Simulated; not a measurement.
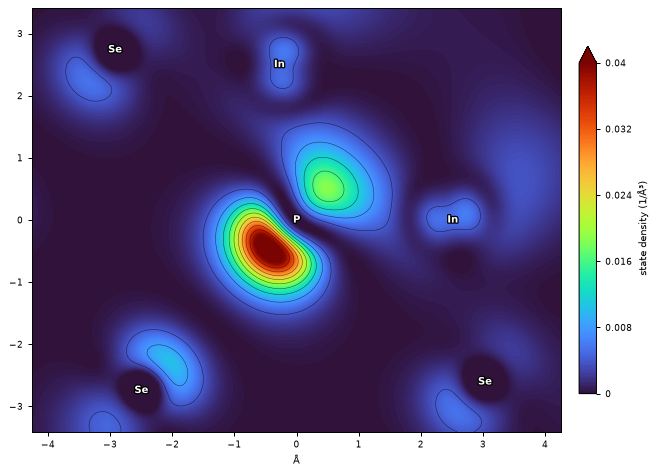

P on a selenium site in InSe (64-site supercell, relaxed). Density of the Kohn–Sham states between −0.16 and +0.16 eV from the Fermi level, scaled to one electron: a map on a plane through the defect site (centre) and two of its neighbours; periodic copies of the defect may show near the edges.

Host space group R3m; k mesh 2×1×1, Gaussian smearing of 0.05 eV; spin-polarised. Periodic copies of the defect are only 8.0 Å apart, so its states may overlap. The defect started at one place with small seeded moments; other sites and spin states weren't tried.

Level of theory: DFT PBE, scalar-relativistic, plane waves, PAW.

Core electrons are frozen (PAW), so the fields are smoothed inside the atomic spheres.

**Describe this state.**

The summed density of these states is partly localised: about 40 % of it stands above the even share that like atoms far from the site hold, and about 25 % lies on the four atoms within 2.6 Å of the site, out of 64. The largest shares are on the P atom at the site (15 %) and one Se atom 5.4 Å from the site (under 10 %).
Shares are sums over atomic cells sized by the Bader volumes.
The cell has no gap at its Fermi level, and in so small a cell a shallow state also piles up near the site, so this doesn't show a bound level.
Projected on a minimal set of atomic orbitals, a measure other than the cells, its character is Se 4p (55 %), In 5p (20 %) and P 3p (15 %).
The window holds 2 spin-orbitals, partly filled.
The perfect supercell's gap on this k mesh is 0.4 eV (semilocal functionals narrow gaps, and a coarse mesh can miss the band edges).

Run times: 7.5 min (state densities), 40 s (perfect supercell) and 4.1 min (neutral defect), on 8 threads of Arm Neoverse V1, with other jobs on the host.
